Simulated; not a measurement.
## Run report: MoTe$_{2}$, band-structure calculation

System: MoTe$_{2}$ (slab, 3 atoms in the cell).
Method: DFT r2SCAN, scalar-relativistic, plane waves, PAW, no spin polarisation.

The structure derives from an entry of the Crystallography Open Database. Figures and captions count atoms from 1; the log counts them from 0 in places.

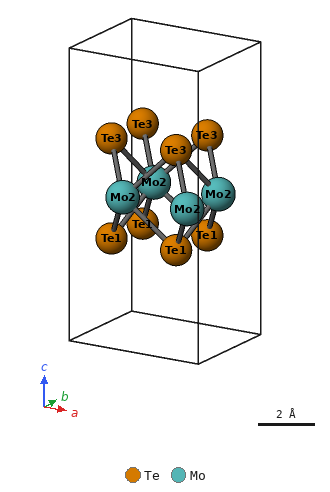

Figure 1. The input geometry (ball-and-stick view of the 2 × 2 repeat of the cell, with the vacuum cut short, seen slightly off an axis; atoms are numbered from 1 in the order of the input). An atom can appear more than once, as a periodic image. Near neighbours in the periodic cell (some may lie outside the picture): Te has 3 Mo at 2.72 Å; Mo has 6 Te at 2.72 Å.

Input file:
```yaml
crystal:
  lattice:
    - [3.5038921936, 0.0, 0.0]
    - [-1.7519460968, 3.0344596518, 0.0]
    - [0.0, 0.0, 33.2702079551]
  atoms:
    - { symbol: Te, position: [0.3333333333, 0.6666666667, 0.4453878238] }
    - { symbol: Mo, position: [0.6666666667, 0.3333333333, 0.5] }
    - { symbol: Te, position: [0.3333333333, 0.6666666667, 0.5546121762] }
  periodic: [true, true, false]
basis:
  ecutwfc: 500
kpoints:
  mp_grid: { grid: [12, 12, 1] }
  band_path:
    path:
      - [0, 0, 0]
      - [0.5, 0, 0]
      - [0.3333333333333, 0.3333333333333, 0]
      - [0, 0, 0]
    npoints: 8
hamiltonian:
  xc: r2scan
scf:
  occupations: { method: gaussian, width: 0.02 }
output:
  forces: true
  stress: true
  eigenvalues: true
  populations: true
  write_density: true
  write_potential: true
  elf: true
  volumetric_format: npy
```

Machine: 2 threads of Intel Xeon @ 2.50GHz (Skylake/Cascade Lake), 32 GiB of memory available, shared host.

Launched with:
```bash
dft run input.yaml --threads 2 --pin off --max-ram 5120MiB --backend cpu --events-out ev --progress --plain --runs-dir out
```

What the program printed:
```
Engine: dft, x86_64-unknown-linux-gnu
Pseudopotentials: kind: paw
Pseudopotential: Te, paw, valence charge 16, recommended cutoff 500 eV (meta_gga), Te.paw
Pseudopotential: Mo, paw, valence charge 14, recommended cutoff 500 eV (meta_gga), Mo.paw
Functional definition: r2SCAN
  parameter k0 = 0.174
  parameter k1 = 0.065
  parameter a1 = 4.9479
  exchange = r2scan_x(k0 = k0, k1 = k1, a1 = a1)
  correlation = r2scan_c
Crystal: 3 atoms, lattice volume = 353.743 Å³
Basis set: ecut = 500 eV, 8953 PW (Γ), exchange–correlation on 108×108×972 points (64 copies of the dense FFT grid, shifted against one another)
Bands: 28, of which v1, the nominal top of the filled ones, is band 23 counted from 1 (22 counted from 0)
Symmetry: 12 space group operations
Space group: P-6m2 (ITA 187), of the structure as read, at distance tolerance 7.1e-5 Å
k-points: 19 of 144 (time reversal used)
Non-local potential: Te, projectors of the file, l = 0: 2, l = 1: 2, l = 2: 2, l = 3: 2
Non-local potential: Mo, projectors of the file, l = 0: 3, l = 1: 2, l = 2: 2, l = 3: 1
PAW form: soft (Blöchl's): semilocal exchange-correlation on the pseudo side does not see the compensation charge
PAW frozen core: Te, regenerated for the run's functional (the file was generated under x = pbe(κ = 0.804, μ = 0.2195149727645171), c = pbe(β = 0.06672455060314922))
PAW frozen core: Mo, regenerated for the run's functional (the file was generated under x = pbe(κ = 0.804, μ = 0.2195149727645171), c = pbe(β = 0.06672455060314922))
PAW one-centre angular grid: Te, 590 points (default); XC on 160 Gauss nodes
PAW one-centre angular grid: Mo, 590 points (default); XC on 160 Gauss nodes
Initial density: superposition of atomic densities (neutral atoms: chi_scale 0, normalization atom), corrected by the library's trained network
Initial wavefunctions: pseudopotential atomic-orbital guess
Functional: x = r2scan, c = r2scan; τ floored in thin density (d = 2e-4 eV/Å³)
SCF iter   1: F=—  HF=-18958.035196 eV  |F-HF|=—  |Δ(HF+E_count)|=         —  Δρ=3.73e-3  dr2=8.24e-2  dr2_τ=1.89e-2  ethr=1.77e-3  ⟨swp⟩=18.4  Hψ=4348  notcnv=0
preconditioner: auto → Resta (q_TF=auto, 1.942 Å⁻¹)  ε∞=2.2  [insulator: Δε(μ)=1.276 eV  Ē_g=7.739 eV  σ=0.020 eV  W_gap=1.00  n_scr=20 (ndim 8)  ℏωp=8.4 eV  f_vac=0.765  D(μ)=0.00/eV (n_scr^D=0)  ε∞_Penn≈2.2  vacuum switching on, ρ_ref=4.3e-3 e/Å³]
SCF iter   2: F=—  HF=-18958.084633 eV  |F-HF|=—  |Δ(HF+E_count)|=   4.94e-2  Δρ=4.03e-3  dr2=1.80e-1  dr2_τ=1.28e-2  ethr=1.79e-4  ⟨swp⟩=4.3  Hψ=1300  notcnv=0  defer=19
SCF iter   3: F=—  HF=-18958.065135 eV  |F-HF|=—  |Δ(HF+E_count)|=   1.95e-2  Δρ=1.62e-3  dr2=5.73e-3  dr2_τ=1.91e-4  ethr=1.79e-4  ⟨swp⟩=3.0  Hψ=755  notcnv=0  defer=19
SCF iter   4: F=—  HF=-18958.070376 eV  |F-HF|=—  |Δ(HF+E_count)|=   5.24e-3  Δρ=2.19e-4  dr2=1.22e-4  dr2_τ=5.99e-5  ethr=1.25e-5  ⟨swp⟩=3.7  Hψ=1353  notcnv=0  defer=19
SCF iter   5: F=—  HF=-18958.070404 eV  |F-HF|=—  |Δ(HF+E_count)|=   2.84e-5  Δρ=6.35e-5  dr2=1.44e-5  dr2_τ=1.38e-6  ethr=2.64e-7  ⟨swp⟩=3.4  Hψ=1205  notcnv=0  defer=19
SCF iter   6: F=—  HF=-18958.070552 eV  |F-HF|=—  |Δ(HF+E_count)|=   1.48e-4  Δρ=3.31e-5  dr2=3.31e-6  dr2_τ=1.47e-7  ethr=3.12e-8  ⟨swp⟩=3.9  Hψ=1257  notcnv=0  defer=19
SCF iter   7: F=—  HF=-18958.070556 eV  |F-HF|=—  |Δ(HF+E_count)|=   4.40e-6  Δρ=9.23e-6  dr2=1.61e-7  dr2_τ=2.40e-8  ethr=7.18e-9  ⟨swp⟩=3.7  Hψ=1150  notcnv=0  defer=19
SCF iter   8: F=-18958.070557 eV  HF=-18958.070557 eV  |F-HF|=1.03e-8  |Δ(HF+E_count)|=   3.95e-7  Δρ=1.20e-6  dr2=4.12e-9  dr2_τ=1.40e-10  ethr=2.17e-10  ⟨swp⟩=26.5  Hψ=5768  notcnv=0
SCF 1 converged in 8 iterations: F = -18958.070557 eV  dr2 = 4.12e-9
  greatest PAW one-centre occupation: 0.997 electrons in one spin orbital (limit 2), on the Te atom at site 0 (counted from 0), in its partial waves of l = 2
NSCF: frozen V_eff on 25 k-points
WARN: The output density's exchange-correlation potential varies sharply where the density is thin. Do not read a vacuum level from v_tot or v_xc, or from such a field of the output density. On a cell that repeats whose density bears no net charge and no dipole along the vacuum's axis use v_es (v_loc + v_h of the components); under efield.dipole_correction with no amplitude use v_es + v_field, which holds any external_charges[].barrier, or the levels of the report's work_function block, which leave it out; under a non-zero efield.amplitude the vacuum is tilted and has no level; on a cell that repeats and bears such a dipole with no correction it is tilted too, and efield.dipole_correction with no amplitude gives each side of its ramp a level where efield: is served; in a cell that repeats whose density bears a net charge (total_charge, or a fill off its count) it is curved and has none; of a slab under crystal.periodic whose density bears no net charge use v_es, which has a level on each side, short of where the two are joined; of another it falls or rises all the way out and has none; of a slab beside external_charges read slab_vacuum_level instead, which it has where they leave it neutral. The grid or the basis barely resolves most such structure, and the values can differ between equally converged runs; as a rule a tighter scf.convergence.dr2_threshold does not remove it. Where the density itself ripples (under the LDA too) a higher basis.ecutwfc lessens it. The files hold the spikes' plane waves up to the density's cutoff. Files: v_tot_of_output_density and the like, and their columns of v_z.tsv (output.write_potential); v_xc_of_output_density and the like, and their columns of v_comp_z.tsv (output.write_potential_components). Measured: with its Gaussian average of σ = 0.25 Å subtracted twice, the exchange-correlation potential is over 0.1 eV at 4341 of the grid points where the equally averaged density (valence and model cores) is under 1e-3 e/Å³, and 0.325 eV at the most among them, at an averaged density of 9.9e-4 e/Å³. The input density's (outcome.potential() and, of a run that writes arrays, v_tot and v_xc) is over 0.1 eV, so measured, at 1004 points of its own thin density, 0.355 eV at the most. See output.write_potential in the manual, Limitations
SCF converged after 8 iterations
Free energy (F): -18958.070557 eV
Harris-Foulkes:  -18958.070557 eV  (|F-HF|=1.03e-8)
Internal energy: -18958.070557 eV  (E = F + TS)
E sigma→0 (E₀):  -18958.070557 eV
Fermi energy:    -4.329817 eV
--- Per-component energies (eV) ---
  E_band       = -1400.312344
  E_kinetic    = 802.845042
  E_local      = -119805.956903  (includes V_loc(G=0)·N_el)
  E_nonlocal   = -476.813917
  E_hartree    = 59728.979477
  E_xc         = -409.218266
  E_vxc        = -480.162470  (∫ρ·V_xc dr)
  E_paw        = -12591.216290  (= ΣΔE_a)
  E_vpaw       = -928.948174  (= ΣTr[D̂ρ^β])
  E_aug_tail   = -0.000073  (compensation charges beyond the density's cutoff)
  E_vtau       = 30.769314  (kinetic-family band-sum trace: ∫τ·v_τ [+ j·A + Jᵃ·Aᵃ] dr)
  E_ewald      = 53792.961865
  E_core_change = 0.348507  (= ΣΔE_core)
  E_smearing   = -0.000000  (= −TS)
  E_closure    = 0.000000  (closes the sum)
  Σ components = -18958.070557   (vs F -18958.070557, Δ=0.00e0)
--- Forces (eV/Å), atoms counted from 1 ---
  atom   1  Te     0.00000000     0.00000000     0.09616668
  atom   2  Mo    -0.00000000    -0.00000000    -0.00000000
  atom   3  Te     0.00000000     0.00000000    -0.09616668
  max |Σ_I F_I| component: 2.31e-17 eV/Å
--- 2D stress c σ (N/m, compression-positive) ---
        1.670828      -0.000000       0.000000
       -0.000000       1.670828       0.000000
        0.000000       0.000000       0.000000
  P = ½ c Tr σ = 1.6708 N/m
--- Band table (eV; the first three rows and the last of 19) ---
  k-point 0: bands = ["-67.6121", "-42.4386", "-42.4386", "-42.4223", "-42.4223", "-42.3592", "-42.3592", "-42.3456", "-42.3456", "-42.3301", "-42.3208", "-41.0480", "-40.8765", "-40.8765", "-18.2440", "-17.2510", "-10.2863", "-6.9806", "-6.6811", "-6.6811", "-5.8780", "-5.8780", "-5.5718", "-1.6510 (-1.6510°)", "-1.6510 (-1.6510°)", "-1.3601", "-1.3601", "-0.2823"]
  k-point 1: bands = ["-67.6113", "-42.4376", "-42.4367", "-42.4240", "-42.4207", "-42.3600", "-42.3597", "-42.3483", "-42.3457", "-42.3294", "-42.3199", "-41.0417", "-40.8873", "-40.8784", "-18.1392", "-17.1774", "-10.1735", "-7.1465", "-6.9041", "-6.5964", "-6.0156", "-5.8241", "-5.5742", "-2.0403", "-1.9240", "-1.5862 (-1.5862°)", "-1.5686", "-0.1353"]
  k-point 2: bands = ["-67.6093", "-42.4350", "-42.4316", "-42.4290", "-42.4161", "-42.3620", "-42.3608", "-42.3550", "-42.3462", "-42.3276", "-42.3174", "-41.0248", "-40.9166", "-40.8835", "-17.8341", "-16.9634", "-9.8620", "-7.5426", "-7.5069", "-6.3575", "-6.3539", "-5.9205", "-5.6391", "-2.8403", "-2.5558", "-2.1027", "-1.3920", "0.1872"]
  k-point 18: bands = ["-67.5997", "-42.4507", "-42.4180", "-42.4084", "-42.4075", "-42.3849", "-42.3688", "-42.3525", "-42.3520", "-42.3236", "-42.3059", "-41.0088", "-40.9544", "-40.9465", "-15.6818", "-15.4892", "-9.7926", "-9.6752", "-9.0257", "-8.2039", "-8.1008", "-6.9406", "-4.9659", "-3.6937", "-3.0293", "-2.2328", "-0.5737", "0.4664"]
  ° read free of the cell's end (the report's vacuum.weakly_bound_levels)
--- Löwdin populations: 3 sites ---
  site symbol       q [e]
     0     Te     15.8862
     1     Mo     14.0267
     2     Te     15.8862
  spilling = 0.004368 (of n_electrons = 46.000000)
```

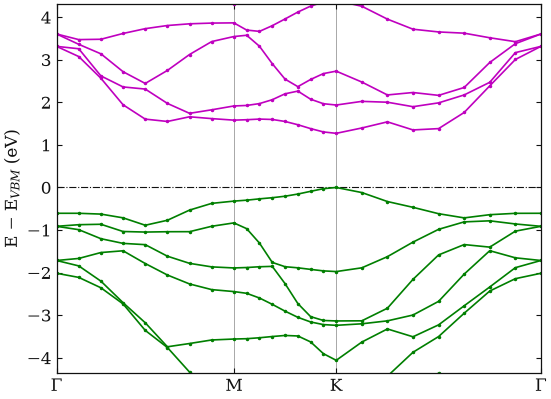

Figure 2. Band structure along Γ–M–K–Γ, with energies from the valence-band top. There is a gap of 1.27 eV on this path, direct, at K.

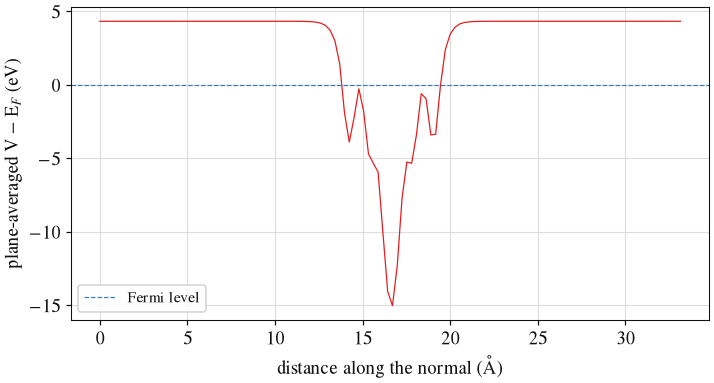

Figure 3. Plane average of the electrostatic potential energy of an electron across the cell, from the Fermi level. The vacuum level lies 4.33 eV above the Fermi level.

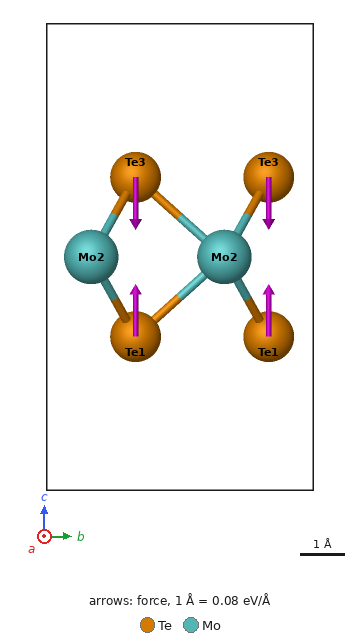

Figure 4. Forces on the atoms as pink arrows (ball-and-stick view of the 1 × 2 repeat of the cell, with the vacuum cut short, along the a axis; atoms are numbered from 1 in the order of the input). The largest act on Te1, Te3 (0.10 eV/Å). The geometry is not a stationary point of this energy.

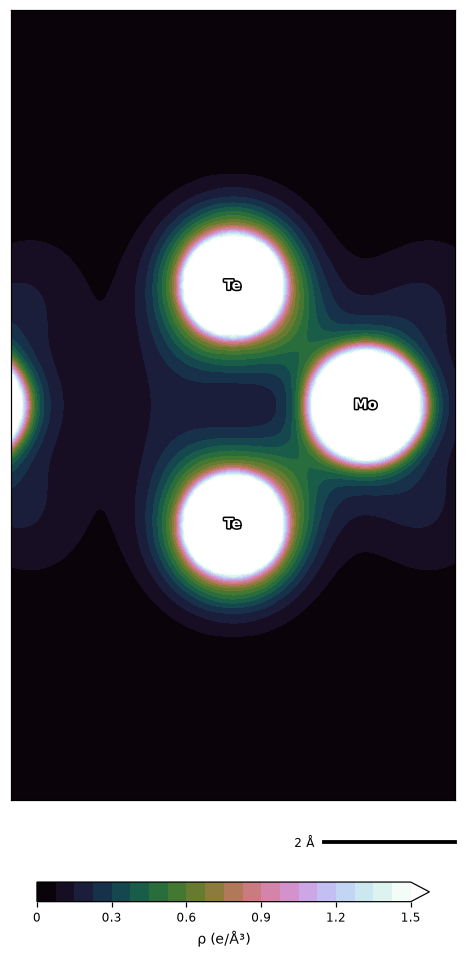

Figure 5. Valence pseudo-density on the (110) plane of the calculation cell, a cut from vacuum to vacuum. Atoms in the plane: Te and Mo. Te–Mo (2.72 Å): ρ at the midpoint is about 0.46 e/Å³. The density dies away to nearly zero in the vacuum. The plotted fields are those of the smooth pseudo-waves, so they aren't physical inside the PAW spheres.

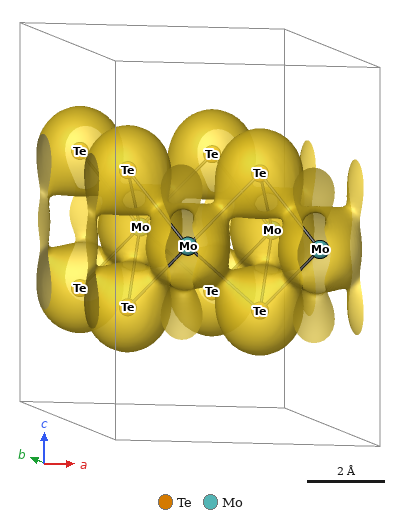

Figure 6. Isosurface of the valence charge density (pseudo) at 0.4 e/Å³ (yellow), seen slightly off an axis. Sticks mark near contacts. At this value the density is joined into sheets; it holds about 80 % of the electrons treated as valence (semicore included). On the grid the lowest density along these lines, outside the cores, is 0.46 e/Å³ (Te–Mo, 2.72 Å).

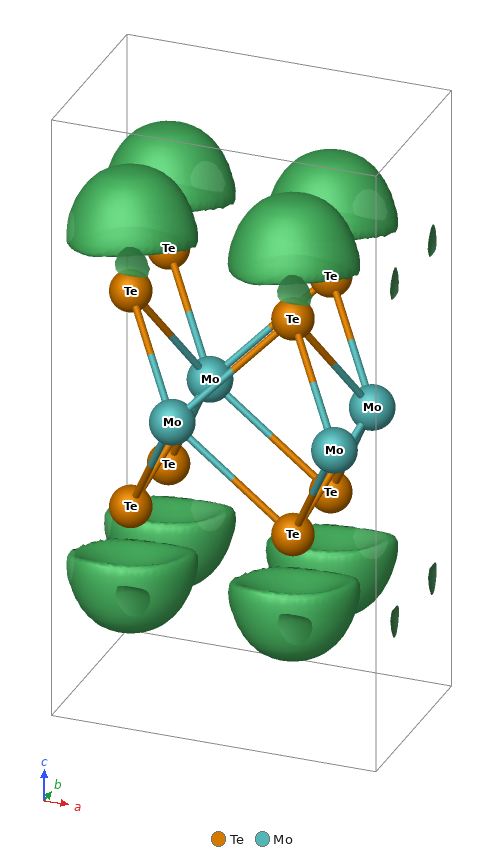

Figure 7. Isosurface of the electron localisation function at 0.7 (green), seen slightly off an axis. Only the valence region is drawn (cores and ρ < 0.01 e/Å³ removed). Sticks mark near contacts. Values along some short contacts: Te–Mo (2.72 Å): the ELF is about 0.55 at the midpoint.

Summary:

```tsv
quantity	value
outcome	converged
electrons treated	46
free energy	−18958.0706 eV
vacuum level above the Fermi level, top face	4.33 eV
vacuum level above the Fermi level, bottom face	4.33 eV
Fermi energy	−4.330 eV
gap on the k-point mesh	1.27 eV
gap on the band path	1.27 eV
vacuum level above the Fermi level (upper face)	4.33 eV
largest force (length of the vector)	0.096 eV/Å
wall time	53 s (CPU time 1.7 min)
peak memory	1.3 GiB
```

Remarks:

The program warns: the exchange-correlation potential is rough where the density is thin. Spin-orbit coupling is left out, which matters for Te.
